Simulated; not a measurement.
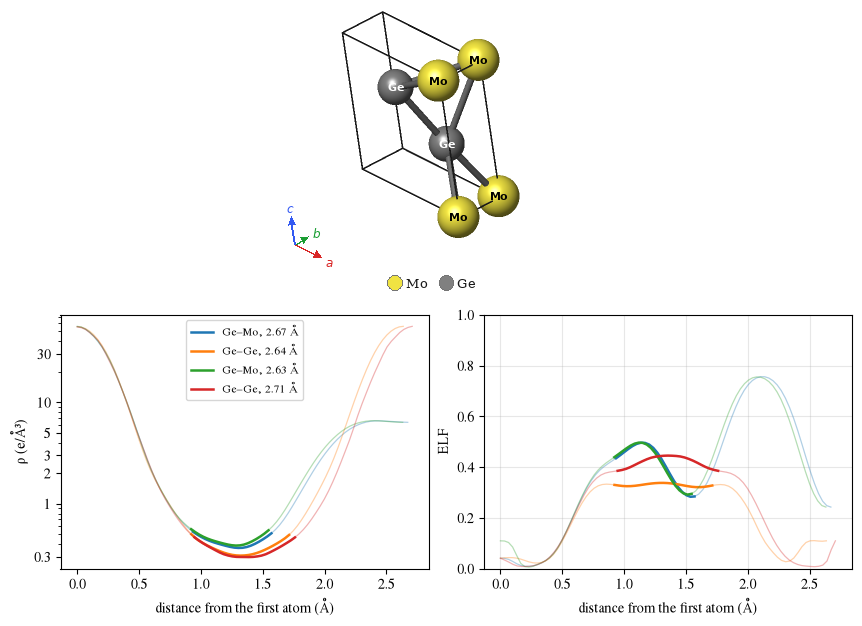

Ge₂Mo. Valence pseudo-density and ELF along straight lines between neighbouring atoms. Thin, pale parts lie inside the atomic spheres. The structure is drawn too.

Space group P1; a structure from a database of computed crystals, not necessarily the ambient phase; changed on purpose from its base cell (atoms moved at random by about 0.05 A); not relaxed (largest force 0.4 eV/Å).

Computed with an electronic-structure code, Kohn-Sham DFT of a periodic cell, PBEsol, built-in PAW.

The density is the valence pseudo-density of a PAW calculation; it isn't the true density close to the nuclei.

Input

```
crystal:
  lattice:
    - [-1.6600964644, 1.6600964644, 4.0931896642]
    - [1.6600964644, -1.6600964644, 4.0931896642]
    - [1.6600964644, 1.6600964644, -4.0931896642]
  atoms:
    - { symbol: Mo, position: [0.016343, -0.00538, 0.007671] }
    - { symbol: Ge, position: [0.331691, 0.326002, -0.017636] }
    - { symbol: Ge, position: [0.663636, 0.665488, 0.009985] }
hamiltonian:
  xc: pbesol
  pseudopotentials: { kind: paw }
kpoints:
  mp_grid: { grid: [11, 11, 11] }
scf:
  occupations: { method: fermi_dirac, width: 0.05 }
output:
  forces: true
  stress: true
  eigenvalues: true
  write_density: true
  write_potential: true
  elf: true
  volumetric_format: npy
```

Launched as:

```sh
dft run input.yaml --threads 2 --pin off --max-ram 5632MiB --backend cpu --events-out ev --progress --plain --runs-dir out
```

Below, planes, directions and counts refer to the conventional cell (a = 3.32 Å, b = 3.32 Å, c = 4.72 Å, α = 110.60°, β = 110.60°, γ = 90.00°).

Question: Compare the contacts.

Answer: Ge–Mo (2.67 Å): ρ at the midpoint is about 0.37 e/Å³; the ELF is about 0.40 at the midpoint.
Ge–Ge (2.64 Å): ρ at the midpoint is about 0.31 e/Å³; the ELF is about 0.35 at the midpoint.
Ge–Mo (2.63 Å): the density is about 0.39 e/Å³ at the midpoint; the ELF is about 0.40 at the midpoint.
Ge–Ge (2.71 Å): the density is about 0.3 e/Å³ at the midpoint; the ELF is about 0.45 at the midpoint.
